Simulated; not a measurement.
# Energy of SrPb along an even scaling of the cell

System: SrPb (4 atoms in the cell).
Method: Kohn-Sham DFT of a periodic cell, PBE, built-in PAW, no spin polarisation.

The 6 runs differ only in the geometry, by an even scaling of the cell at fixed fractional positions. The structure derives from an entry of the Crystallography Open Database.

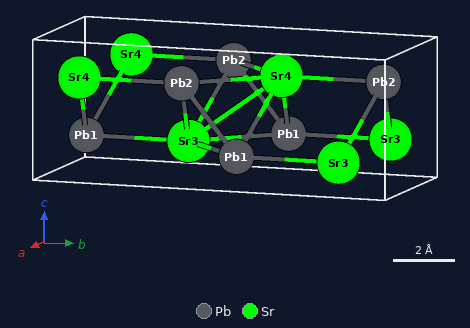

Figure 1. The structure of run 4 (ball-and-stick view of the cell 2 times as large as that of the calculation, set on its symmetry axes, seen slightly off an axis; atoms are numbered from 1 in the order of the input).

### Input of run 4
```yaml
crystal:
  lattice:
    - [2.5256163783, -6.155497869, 0.0]
    - [2.5256163783, 6.155497869, 0.0]
    - [0.0, 0.0, 4.678782354]
  atoms:
    - { symbol: Pb, position: [0.422, 0.578, 0.25] }
    - { symbol: Pb, position: [0.578, 0.422, 0.75] }
    - { symbol: Sr, position: [0.132, 0.868, 0.25] }
    - { symbol: Sr, position: [0.868, 0.132, 0.75] }
hamiltonian:
  xc: pbe
  pseudopotentials: { kind: paw }
kpoints:
  mp_grid: { grid: [6, 6, 6] }
scf:
  occupations: { method: fermi_dirac, width: 0.05 }
output:
  forces: true
  stress: true
  eigenvalues: true
```

Command:
```bash
dft run input.yaml --threads 2 --pin off --max-ram 5120MiB --backend cpu --events-out ev --progress --plain --runs-dir out
```

Run 5 differs from it as follows:
```diff
-    - [2.5256163783, -6.155497869, 0.0]
-    - [2.5256163783, 6.155497869, 0.0]
-    - [0.0, 0.0, 4.678782354]
+    - [2.5420169442, -6.1954697544, 0.0]
+    - [2.5420169442, 6.1954697544, 0.0]
+    - [0.0, 0.0, 4.709164909]
```

### Results, with one run withheld

```csv
run,volume per atom (Å³),"free energy per atom, from the lowest run given (meV)",pressure (GPa)
1,34.230,40.73,3.80
2,34.943,25.80,2.92
3,35.656,14.62,2.12
4,36.369,6.81,1.40
5,37.082,?,?
6,37.795,0.00,0.17
```

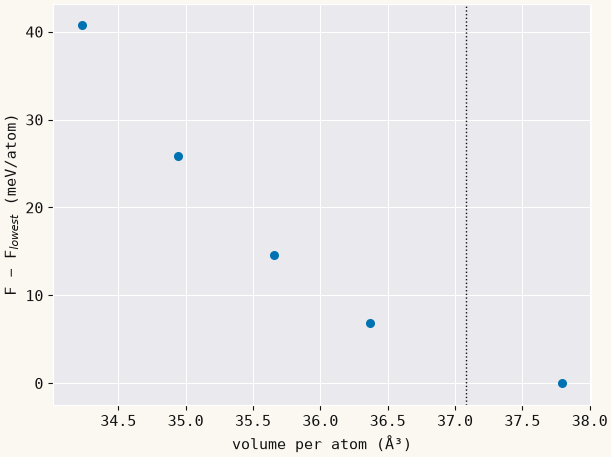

Figure 2. Free energy per atom of the runs given; the dotted line marks run 5.

Fit the runs given and predict run 5.

A cubic polynomial in V^(−2/3) (the Birch–Murnaghan form), fitted to the 5 runs given, misses them by under 0.01 meV per atom. With x = V^(−2/3) − 0.09212 Å⁻², it reads F = 13.205 + 7286.6 x + 1.0069e+06 x² + 2.9126e+06 x³ (meV per atom). At run 5 it gives 2.04 meV per atom, and the run itself gives 2.04. The slope of the fit gives a pressure −dF/dV of 0.75 GPa there, and the run prints 0.75 GPa. The fit has no minimum inside this range.

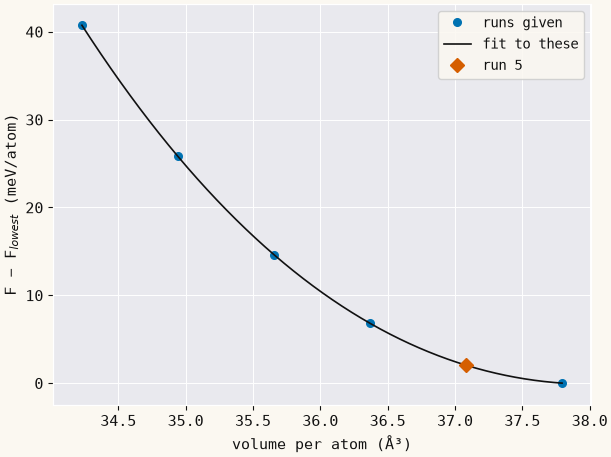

Figure 3. The fit and the withheld run.

### Output, shortened to warnings, some set-up lines, iterations and results (run 5)
```
Basis set: ecut = 420 eV, 2927 PW (Γ), exchange–correlation on 90×90×64 points (8 copies of the dense FFT grid, shifted against one another)
Symmetry: 8 space group operations
k-points: 52 of 216
Initial density: superposition of atomic densities (neutral atoms: chi_scale 0, normalization atom), corrected by the library's trained network
[...]
SCF iter   1: F=—  HF=-30903.428039 eV  |F-HF|=—  |Δ(HF+E_count)|=         —  Δρ=1.58e-3  dr2=1.05e-2  ethr=1.77e-3  ⟨swp⟩=10.7  Hψ=9454  notcnv=0
SCF iter   2: F=—  HF=-30903.427361 eV  |F-HF|=—  |Δ(HF+E_count)|=   6.78e-4  Δρ=1.09e-3  dr2=5.31e-3  ethr=2.18e-5  ⟨swp⟩=2.0  Hψ=2990  notcnv=0
SCF iter   3: F=—  HF=-30903.426264 eV  |F-HF|=—  |Δ(HF+E_count)|=   1.10e-3  Δρ=2.02e-4  dr2=9.23e-5  ethr=1.11e-5  ⟨swp⟩=2.0  Hψ=1851  notcnv=0
SCF iter   4: F=—  HF=-30903.426265 eV  |F-HF|=—  |Δ(HF+E_count)|=   9.68e-7  Δρ=9.28e-5  dr2=1.88e-5  ethr=1.92e-7  ⟨swp⟩=3.0  Hψ=3271  notcnv=0
SCF iter   5: F=—  HF=-30903.426270 eV  |F-HF|=—  |Δ(HF+E_count)|=   5.18e-6  Δρ=2.85e-5  dr2=2.81e-6  ethr=3.93e-8  ⟨swp⟩=2.0  Hψ=1824  notcnv=0
SCF iter   6: F=—  HF=-30903.426270 eV  |F-HF|=—  |Δ(HF+E_count)|=   1.78e-7  Δρ=8.82e-6  dr2=1.61e-7  ethr=5.85e-9  ⟨swp⟩=3.0  Hψ=2797  notcnv=0
SCF iter   7: F=-30903.426270 eV  HF=-30903.426270 eV  |F-HF|=2.07e-9  |Δ(HF+E_count)|=   4.35e-8  Δρ=2.07e-6  dr2=8.48e-9  ethr=2.08e-10  ⟨swp⟩=7.9  Hψ=7410  notcnv=0
SCF 1 converged in 7 iterations: F = -30903.426270 eV  dr2 = 8.48e-9
SCF converged after 7 iterations
Free energy (F): -30903.426270 eV
Harris-Foulkes:  -30903.426270 eV  (|F-HF|=2.07e-9)
Internal energy: -30903.412912 eV  (E = F + TS)
E sigma→0 (E₀):  -30903.419591 eV
Entropy (-TS):   -0.013358 eV (-3.339 meV/atom)
Fermi energy:    8.338064 eV
--- Per-component energies (eV) ---
  E_band       = -342.711388
  E_kinetic    = 1071.889806
  E_local      = -4010.990598  (includes V_loc(G=0)·N_el)
  E_nonlocal   = 1102.391375
  E_hartree    = 1421.655870
  E_xc         = -786.270047
  E_vxc        = -587.207969  (∫ρ·V_xc dr)
  E_paw        = -26206.998553  (= ΣΔE_a)
  E_vpaw       = -762.108251  (= ΣTr[D̂ρ^β])
  E_aug_tail   = 0.000095  (compensation charges beyond the density's cutoff)
  E_ewald      = -3495.090860
  E_smearing   = -0.013358  (= −TS)
  E_closure    = -0.000000  (closes the sum)
  Σ components = -30903.426270   (vs F -30903.426270, Δ=0.00e0)
--- Forces (eV/Å), atoms counted from 1 ---
  atom   1  Pb     0.00000000     0.63676483     0.00000000
  atom   2  Pb     0.00000000    -0.63676483     0.00000000
  atom   3  Sr     0.00000000    -0.15016481     0.00000000
  atom   4  Sr     0.00000000     0.15016481     0.00000000
  max |Σ_I F_I| component: 2.78e-17 eV/Å
--- Stress (GPa, compression-positive) ---
        0.400264       0.000000       0.000000
        0.000000       0.755058       0.000000
        0.000000       0.000000       1.107154
  P = ⅓ Tr σ = 0.7542 GPa (7.542 kbar)
```

Notes: Spin–orbit coupling is left out, which matters for Pb.
